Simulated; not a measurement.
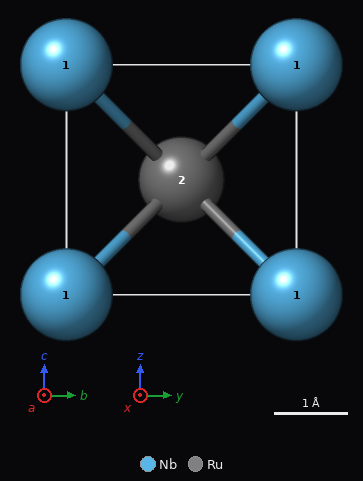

A crystal of NbRu (Pm-3m): the cell is strained in shear in the yz plane, with the atoms kept at their fractional coordinates. x, y and z are the Cartesian axes of the input. The picture shows the reference cell. A ball-and-stick model of the cell of the calculation, seen along the a axis.

Computed with an electronic-structure code, DFT PBEsol, scalar-relativistic, plane waves, PAW. Settings: plane-wave cutoff 420 eV; k-point mesh 16 × 16 × 16; occupations gaussian; smearing width 0.15 eV; no spin polarisation. Energies (free energies at the smearing named) are counted from the cell as listed in its source, which wasn't relaxed.

```xyz
2
Lattice="3.1840 0.0000 0.0000 0.0000 3.1840 0.0000 0.0000 0.0000 3.1840" Properties=species:S:1:pos:R:3 pbc="T T T"
Nb    0.0000    0.0000    0.0000
Ru    1.5920    1.5920    1.5920
```

> Give the energy at each point (the strain: −0.0600, −0.0450, −0.0300, −0.0150, 0.0000, 0.0075, 0.0150, 0.0225, 0.0300, 0.0375, 0.0450, 0.0525, 0.0600).

```csv
engineering shear strain,energy change (meV/atom)
−0.0600,10.0
−0.0450,5.7
−0.0300,2.5
−0.0150,0.6
0.0000,0.0
0.0075,0.2
0.0150,0.6
0.0225,1.4
0.0300,2.5
0.0375,3.9
0.0450,5.7
0.0525,7.7
0.0600,10.0
```

Points that are alike by symmetry were computed once.

Of the computed points the lowest is at the strain 0.00, 0.0 meV/atom. The end points stand at 10.0 meV/atom (−0.06) and 10.0 meV/atom (0.06). The unrelaxed reference is under a pressure of −9.7 GPa. The distortion takes the space group from Pm-3m to Cmmm. At the strain −0.06 the cell of the drawing goes b 3.184 → 3.185 Å, c 3.184 → 3.185 Å, α 90.0° → 93.4°.

As a plot (hollow markers are points alike by symmetry):

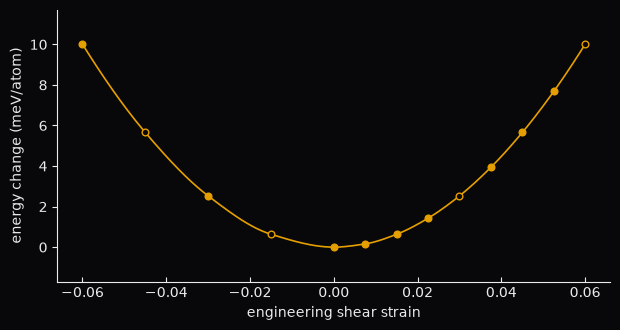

Cost: 9 of the runs behind this (PBEsol single point; inputs of 2 atoms) needed 5.4 to 26 s of wall time each (median 19 s), on one thread of Arm Neoverse V1. Launch command: `dft run input.yaml --threads 1 --pin off --max-ram 2560MiB --backend cpu --events-out ev --progress --plain --runs-dir out`. The hosts were shared, and the program was a development build.
